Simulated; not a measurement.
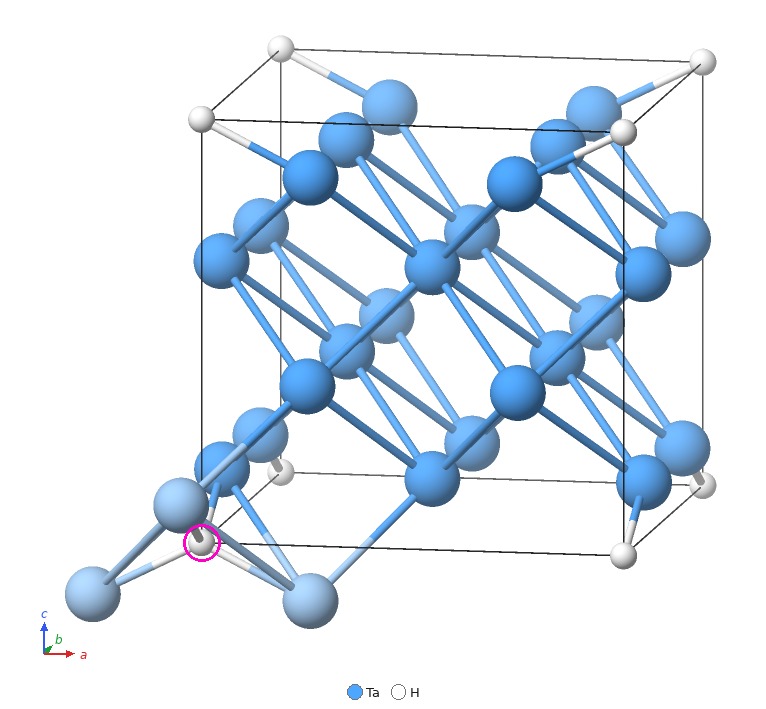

The figure gives a ball-and-stick picture of the atoms, viewed slightly off an axis. Atoms at the boundary of the simulation cell (the box) are drawn once for each face, edge or corner they touch. The neighbours of the ringed atom that lie outside the box are added in fainter colours.

Lattice: a = 6.638 Å, b = 6.638 Å, c = 6.638 Å, α = 90.00°, β = 90.00°, γ = 90.00°.

Treated as bonds: H–Ta up to 2.71 Å, Ta–Ta up to 3.13 Å (cut-off distances).

The composition is Ta$_{16}$H.

What kind of network do the bonds form?

Answer. The bonds build a three-dimensional framework.

What sits at the ringed site, and what is around it?

Answer. It is the only hydrogen atom in the cell, bonded to four Ta in a distorted tetrahedral arrangement at about 1.9 Å.

The structure comes from a structure listed in the Materials Project, repeated into a supercell with a point defect put in. Later steps of the study changed the cell or its atoms. It went into a calculation with the program.

Cost: the PBE path search behind this (17 atoms in its input) took 22 min (wall time) on 4 threads of Arm Neoverse V1, with a peak memory of 4.5 GiB. The host was shared, and the program was a development build.
